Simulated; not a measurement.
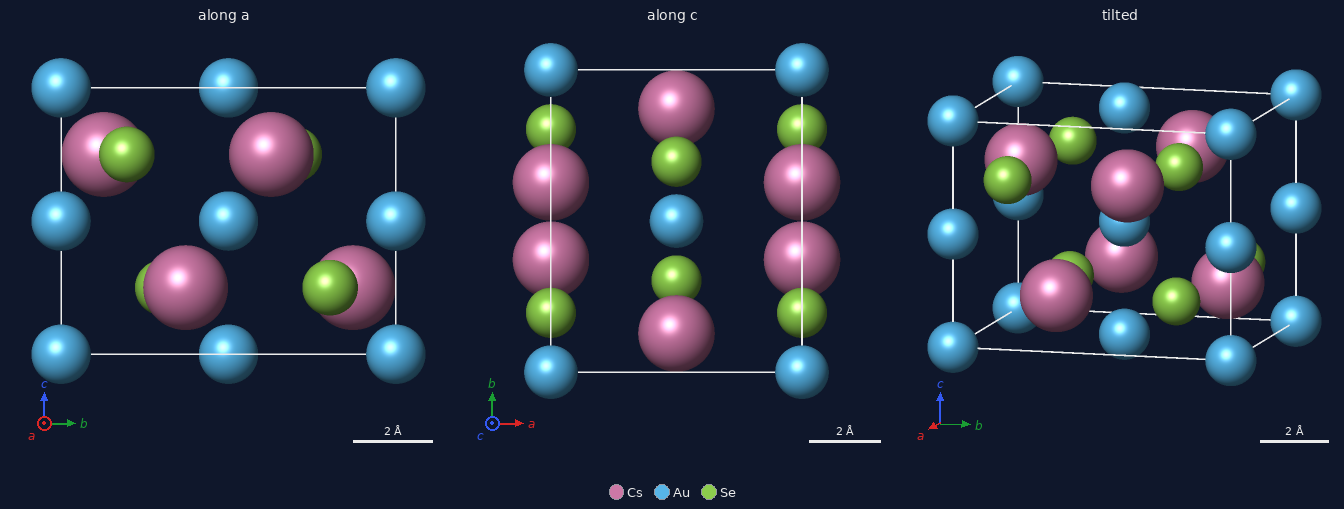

Shown here is a spheres-only view of the crystal, taken along the a axis, along the c axis and slightly off an axis. Atoms at the boundary of the conventional unit cell (the box) are drawn once for each face, edge or corner they touch.

The box has a = 7.09 Å, b = 8.54 Å, c = 6.79 Å, α = 90.00°, β = 90.00°, γ = 90.00°.

Q: Work out the formula from the picture.

A: CsAuSe. The cell holds 4 Cs, 4 Au, 4 Se, counting shared atoms by their share.

Q: Lattice type?

A: Base-centred orthorhombic.

Q: Determine the space group.

A: Cmcm (No. 63), with Cs on 4c, Au on 4a and Se on 4c.

The structure is a structure as deposited in the Crystallography Open Database, scaled to 97.1 % of the listed volume; no relaxation was done. It went into a calculation with the program.

At this level of theory the cell isn't at rest (force components up to 0.8 eV/Å), so its distances can differ from those at equilibrium, the more so the softer the solid.

Timing: the run behind this (6 atoms in its input) took 56 s of wall time on 2 threads (processor not recorded). The program was a development build.
